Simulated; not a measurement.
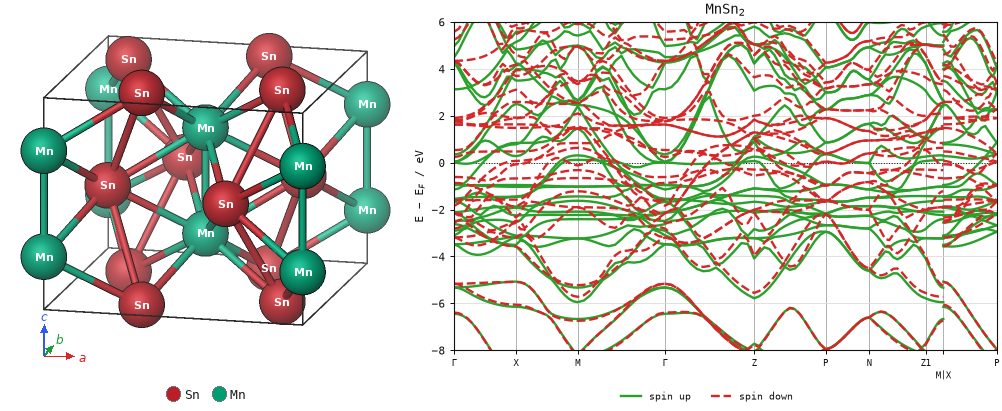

What does this figure show?

Band structure of MnSn₂, space group I4/mcm, 6 atoms in the primitive cell (a = 6.659 Å, c = 5.447 Å (tetragonal axes)), beside the structure. Method: PBEsol, built-in PAW, collinear spin, ferromagnetic start, no spin-orbit coupling, 6×6×6 k mesh, 420 eV cutoff, Fermi-Dirac smearing of 0.05 eV. Energies are counted from the Fermi level.

A metal: bands cross the Fermi level along this path. At X the nearest levels lie 0.07 eV below and 0.07 eV above the Fermi level.

The run ends ferromagnetic, with 4.47 μB a cell. Spin-orbit coupling is left out, which matters for Sn. The magnetic state is the one that this start led to; another may lie lower. The PAW data sets were made with another functional. The k mesh is thin for a metal, so its Fermi level is uncertain. The cell is at −5 GPa in this functional. Bands are joined in order of energy, so crossings between the computed points show as kinks or gaps. In reduced coordinates of the cell that was run, X is (0, 0, 0.5), M is (−0.5, 0.5, 0.5), Z is (0.417, 0.417, −0.417), P is (0.25, 0.25, 0.25), N is (0, 0.5, 0) and Z1 is (−0.417, 0.583, 0.417).

Timing: the PBEsol band structure behind this (6 atoms in its input) took 19 s of wall time on 2 threads of AMD EPYC 9R45 (Zen 5), with a peak memory of 1 GiB. The command was `dft run input.yaml --threads 2 --pin off --max-ram 5632MiB --backend cpu --events-out ev --progress --plain --runs-dir out`. The host was shared, and the program was a development build.
